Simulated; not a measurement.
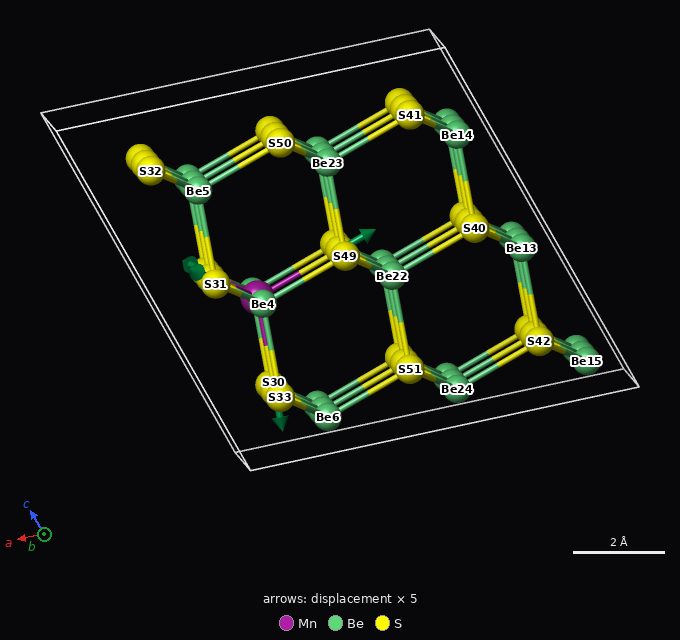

This is a relaxation of a defect cell of composition MnBe26S27. The starting structure is drawn; green arrows show the displacements, 5 times their true length.

A ball-and-stick model of the cell of the calculation (origin shifted), seen from a free direction.

The calculation used DFT, PBE, plane-wave PAW, default files, scalar-relativistic. Set-up: plane-wave cutoff 420 eV; k-point mesh 2 × 2 × 2; occupations fermi dirac; smearing width 0.01 eV; collinear spin; atoms relaxed in a fixed cell; force threshold 0.03 eV/Å; at most 40 steps.

### What happened in the run?

The energy falls by 1.125 eV per cell of the calculation in 3 accepted moves (4 points after the start). Largest force component: 1.9 eV/Å at the start, 0.022 eV/Å at the end. 1 step only repeated the SCF at the same geometry. The largest moves, 0.18 Å, are those of S atoms. Largest moves by element: S 0.18 Å, Be 0.03 Å. Mn stays in place. The lattice vectors keep their values. Some distances before and after: Mn–S 2.100 → 2.285 Å, Be–S 2.100 → 2.071 Å. Among the angles between lasting bonds that change: S–Be–S 109.5° → 104.6°, Mn–S–Be 109.5° → 105.2°, Be–S–Be 109.5° → 113.4°.

Cost: the run behind this (54 atoms in its input) took 6.8 min of wall time on one thread of Arm Neoverse V1. The command was `dft run input.yaml --threads 1 --pin off --max-ram 3072MiB --backend cpu --events-out ev --progress --plain --runs-dir out`. The host was shared with other jobs. The program was a development build.
